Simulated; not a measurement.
Li₃As: single-point calculation

- system: Li₃As (8 atoms in the cell)
- method: DFT PBE, scalar-relativistic, plane waves, PAW, no spin polarisation

The structure derives from an entry of the Crystallography Open Database. It belongs to a series of runs on one base structure; here: structure reported for this formula (P6_3/mmc, No. 194). Figures and captions count atoms from 1; the log counts them from 0 in places.

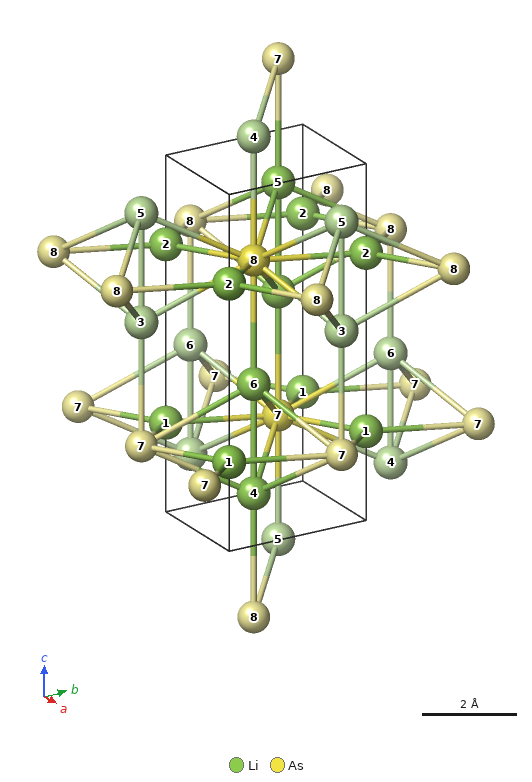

Fig. 1: The input geometry (ball-and-stick view of the cell of the calculation, seen slightly off an axis; neighbours outside the cell are drawn fainter; atoms are numbered from 1 in the order of the input).

Input file:
```yaml
crystal:
  lattice:
    - [4.3869985077, 0.0, 0.0]
    - [-2.1934992538, 3.799252154, 0.0]
    - [0.0, 0.0, 7.81]
  atoms:
    - { symbol: Li, position: [0.0, 0.0, 0.25] }
    - { symbol: Li, position: [0.0, 0.0, 0.75] }
    - { symbol: Li, position: [0.3333333333, 0.6666666667, 0.597] }
    - { symbol: Li, position: [0.6666666667, 0.3333333333, 0.097] }
    - { symbol: Li, position: [0.3333333333, 0.6666666667, 0.903] }
    - { symbol: Li, position: [0.6666666667, 0.3333333333, 0.403] }
    - { symbol: As, position: [0.3333333333, 0.6666666667, 0.25] }
    - { symbol: As, position: [0.6666666667, 0.3333333333, 0.75] }
basis:
  ecutwfc: 420
kpoints:
  mp_grid: { grid: [6, 6, 4] }
hamiltonian:
  xc: pbe
scf:
  occupations: { method: gaussian, width: 0.1 }
  lower_state_search: "off"
output:
  forces: true
  stress: true
  eigenvalues: true
```

Launched with:
```bash
dft run input.yaml --threads 1 --pin off --max-ram 2560MiB --backend cpu --events-out ev --progress --plain --runs-dir out
```

The program's output:
```
Engine: dft, x86_64-unknown-linux-gnu
Pseudopotentials: kind: paw
Pseudopotential: Li, paw, valence charge 3, recommended cutoff 420 eV (normal), Li.paw
Pseudopotential: As, paw, valence charge 15, recommended cutoff 420 eV (normal), As.paw
Functional definition: PBE
  parameter kappa = 0.804
  parameter beta = 0.06672455060314922
  exchange = pbe_x(kappa = kappa, mu = beta*pi^2/3)
  correlation = pbe_c(beta = beta)
Crystal: 8 atoms, lattice volume = 130.172 Å³
Basis set: ecut = 420 eV, 2577 PW (Γ), exchange–correlation on 60×60×108 points (8 copies of the dense FFT grid, shifted against one another)
Bands: 32, of which v1, the nominal top of the filled ones, is band 24 counted from 1 (23 counted from 0)
Symmetry: 24 space group operations
Space group: P63/mmc (ITA 194), of the structure as read, at distance tolerance 5.1e-5 Å
k-points: 21 of 144
Non-local potential: Li, projectors of the file, l = 0: 3, l = 1: 2, l = 2: 1
Non-local potential: As, projectors of the file, l = 0: 2, l = 1: 2, l = 2: 3, l = 3: 1
PAW form: soft (Blöchl's): semilocal exchange-correlation on the pseudo side does not see the compensation charge
PAW one-centre angular grid: Li, 110 points (default); XC on 64 Gauss nodes
PAW one-centre angular grid: As, 590 points (default); XC on 64 Gauss nodes
Initial density: superposition of atomic densities (neutral atoms: chi_scale 0, normalization atom), corrected by the library's trained network
Initial wavefunctions: pseudopotential atomic-orbital guess
Functional: x = pbe(κ = 0.804, μ = 0.2195149727645171), c = pbe(β = 0.06672455060314922)
SCF iter   1: F=—  HF=-10946.077093 eV  |F-HF|=—  |Δ(HF+E_count)|=         —  Δρ=1.00e-3  dr2=2.04e-3  ethr=1.77e-3  ⟨swp⟩=7.0  Hψ=2910  notcnv=0
preconditioner: auto → Resta (q_TF=auto, 2.310 Å⁻¹)  ε∞=3.6  [insulator: Δε(μ)=0.849 eV  Ē_g=8.086 eV  σ=0.100 eV  W_gap=1.00  n_scr=34 (ndim 8)  ℏωp=13.0 eV  f_vac=0.001  D(μ)=0.00/eV (n_scr^D=0)  ε∞_Penn≈3.6]
SCF iter   2: F=—  HF=-10946.075694 eV  |F-HF|=—  |Δ(HF+E_count)|=   1.40e-3  Δρ=7.45e-4  dr2=1.63e-3  ethr=4.25e-6  ⟨swp⟩=1.8  Hψ=880  notcnv=0
SCF iter   3: F=—  HF=-10946.075385 eV  |F-HF|=—  |Δ(HF+E_count)|=   3.09e-4  Δρ=2.66e-4  dr2=8.26e-5  ethr=3.41e-6  ⟨swp⟩=2.0  Hψ=787  notcnv=0
automatic band count: iteration 3 solves 31 bands in place of 32: the levels show a gap, and the empty bands left out lie too high to hold charge; the band table lists the bands solved (type scf.n_extra_bands for more)
SCF iter   4: F=—  HF=-10946.075386 eV  |F-HF|=—  |Δ(HF+E_count)|=   1.51e-6  Δρ=2.55e-4  dr2=1.34e-4  ethr=1.72e-7  ⟨swp⟩=2.0  Hψ=997  notcnv=0
SCF iter   5: F=—  HF=-10946.075345 eV  |F-HF|=—  |Δ(HF+E_count)|=   4.12e-5  Δρ=8.16e-5  dr2=1.18e-5  ethr=1.72e-7  ⟨swp⟩=2.0  Hψ=781  notcnv=0
SCF iter   6: F=—  HF=-10946.075308 eV  |F-HF|=—  |Δ(HF+E_count)|=   3.68e-5  Δρ=1.93e-5  dr2=8.60e-7  ethr=2.46e-8  ⟨swp⟩=3.0  Hψ=1123  notcnv=0
SCF iter   7: F=-10946.075308 eV  HF=-10946.075308 eV  |F-HF|=1.52e-8  |Δ(HF+E_count)|=   2.46e-7  Δρ=3.36e-6  dr2=2.37e-8  ethr=2.08e-10  ⟨swp⟩=5.1  Hψ=2566  notcnv=0
SCF 1 converged in 7 iterations: F = -10946.075308 eV  dr2 = 2.37e-8
  greatest PAW one-centre occupation: 1.000 electrons in one spin orbital (limit 2), on the Li atom at site 1 (counted from 0), in its partial waves of l = 0
```

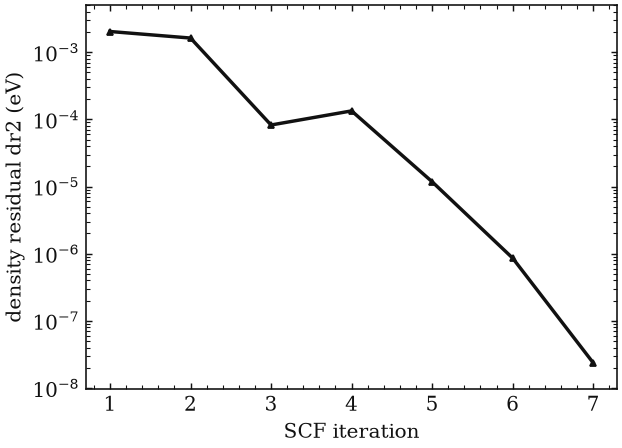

Fig. 2: Convergence of the self-consistent field: density residual dr2 against the SCF iteration. The residual falls almost steadily, with no more than small rises.

```
SCF converged after 7 iterations
Free energy (F): -10946.075308 eV
Harris-Foulkes:  -10946.075308 eV  (|F-HF|=1.52e-8)
Internal energy: -10946.075308 eV  (E = F + TS)
E sigma→0 (E₀):  -10946.075308 eV
Fermi energy:    4.599028 eV
--- Per-component energies (eV) ---
  E_band       = -1084.414058
  E_kinetic    = 340.259433
  E_local      = -5051.168895  (includes V_loc(G=0)·N_el)
  E_nonlocal   = -1539.498349
  E_hartree    = 2512.347075
  E_xc         = -224.415938
  E_vxc        = -243.810413  (∫ρ·V_xc dr)
  E_paw        = -3798.167390  (= ΣΔE_a)
  E_vpaw       = 385.117473  (= ΣTr[D̂ρ^β])
  E_aug_tail   = 0.000087  (compensation charges beyond the density's cutoff)
  E_ewald      = -3185.431332
  E_smearing   = -0.000000  (= −TS)
  E_closure    = -0.000000  (closes the sum)
  Σ components = -10946.075308   (vs F -10946.075308, Δ=0.00e0)
--- Forces (eV/Å), atoms counted from 1 ---
  atom   1  Li    -0.00000000    -0.00000000     0.00000000
  atom   2  Li     0.00000000     0.00000000     0.00000000
  atom   3  Li     0.00000000    -0.00000000    -0.48009355
  atom   4  Li    -0.00000000     0.00000000    -0.48009355
  atom   5  Li     0.00000000    -0.00000000     0.48009355
  atom   6  Li     0.00000000     0.00000000     0.48009355
  atom   7  As    -0.00000000    -0.00000000     0.00000000
  atom   8  As     0.00000000     0.00000000     0.00000000
  max |Σ_I F_I| component: 1.11e-16 eV/Å
--- Stress (GPa, compression-positive) ---
       -0.907542       0.000000       0.000000
        0.000000      -0.907542       0.000000
        0.000000       0.000000       0.508285
  P = ⅓ Tr σ = -0.4356 GPa (-4.356 kbar)
--- Band table (eV; the first three rows and the last of 21) ---
  k-point 0: bands = ["-41.6025", "-41.5886", "-41.5637", "-41.5501", "-41.2944", "-41.2942", "-29.7877", "-29.7874", "-29.7793", "-29.7793", "-29.7791", "-29.7791", "-29.7723", "-29.7723", "-29.7723", "-29.7723", "-5.6359", "-5.3122", "0.9652", "3.7559", "3.7559", "3.8527", "4.1626", "4.1626", "5.9628", "7.6816", "7.7566", "7.8002", "7.8002", "8.1687", "8.1687"]
  k-point 1: bands = ["-41.6009", "-41.5915", "-41.5609", "-41.5516", "-41.2944", "-41.2942", "-29.7876", "-29.7875", "-29.7792", "-29.7792", "-29.7792", "-29.7792", "-29.7723", "-29.7723", "-29.7723", "-29.7723", "-5.5930", "-5.3648", "1.2360", "3.0750", "3.8137", "3.8137", "4.1023", "4.1023", "6.7110", "7.6400", "7.7445", "7.7445", "7.9954", "8.0165", "8.0165"]
  k-point 2: bands = ["-41.5967", "-41.5967", "-41.5557", "-41.5557", "-41.2943", "-41.2943", "-29.7876", "-29.7876", "-29.7792", "-29.7792", "-29.7792", "-29.7792", "-29.7723", "-29.7723", "-29.7723", "-29.7723", "-5.4838", "-5.4838", "1.9936", "1.9936", "3.9566", "3.9566", "3.9566", "3.9566", "7.3407", "7.3407", "7.7908", "7.7908", "7.7908", "7.7908", "9.0987"]
  k-point 20: bands = ["-41.5944", "-41.5944", "-41.5568", "-41.5568", "-41.2951", "-41.2951", "-29.7875", "-29.7875", "-29.7793", "-29.7793", "-29.7792", "-29.7792", "-29.7719", "-29.7719", "-29.7716", "-29.7716", "-5.0993", "-5.0993", "1.4622", "1.4622", "1.8503", "1.8503", "3.0955", "3.0955", "6.7916", "6.7916", "7.7876", "7.7876", "10.5065", "10.5065", "10.5674"]
```

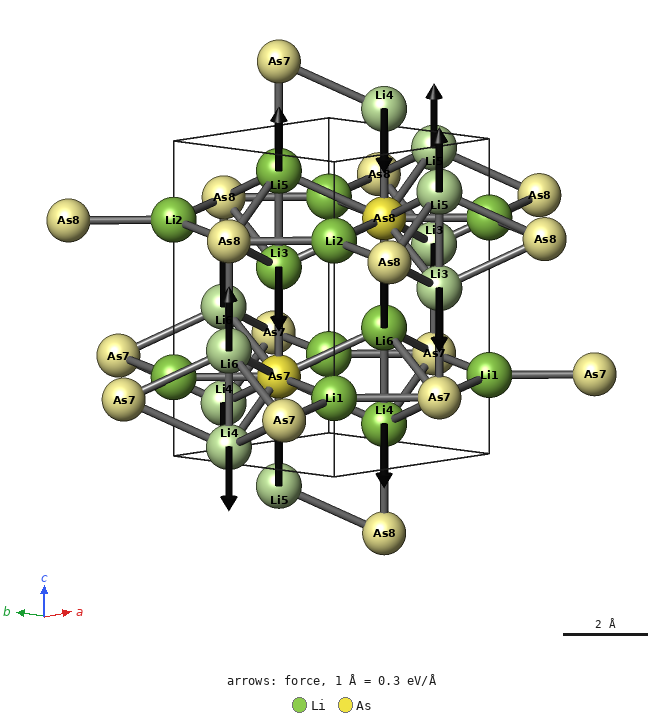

Fig. 3: Forces on the atoms as black arrows (ball-and-stick view of the cell of the calculation, seen at an oblique angle; neighbours outside the cell are drawn fainter; atoms are numbered from 1 in the order of the input). The largest act on Li3, Li4, Li5, Li6 (0.48 eV/Å). The geometry is not a stationary point of this energy.

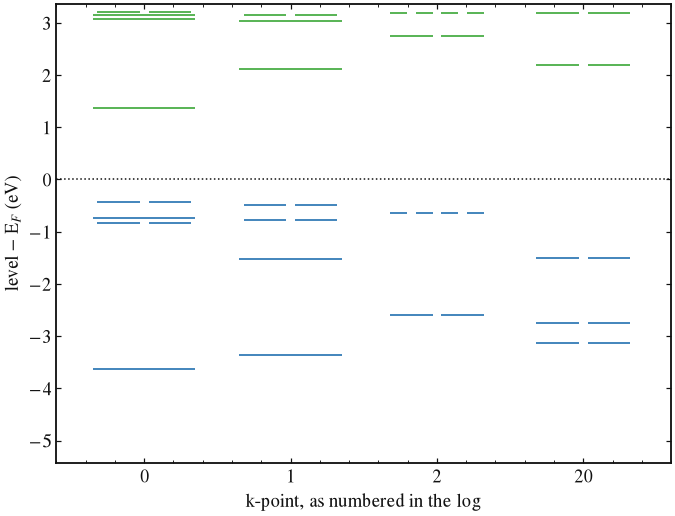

Fig. 4: Kohn–Sham levels near the Fermi level (dotted) at the few k-points that the log prints; levels within 0.02 eV of each other stand side by side. Among these points the highest filled and lowest empty levels are 1.80 eV apart; the gap on the full mesh, 0.87 eV, has an edge at a point that isn't printed.

Results in brief:

```tsv
quantity	value
outcome	converged
space group (tolerance 0.01 Å)	P6₃/mmc (194)
electrons treated	48
free energy	−10946.0753 eV
Fermi energy	4.599 eV
gap on the k-point mesh	0.87 eV
pressure	−0.44 GPa
largest force (length of the vector)	0.480 eV/Å
hardware	1 thread of Intel Xeon (Granite Rapids), 192 GiB of memory available, shared host
wall time	2.7 s
peak memory	0.43 GiB
```
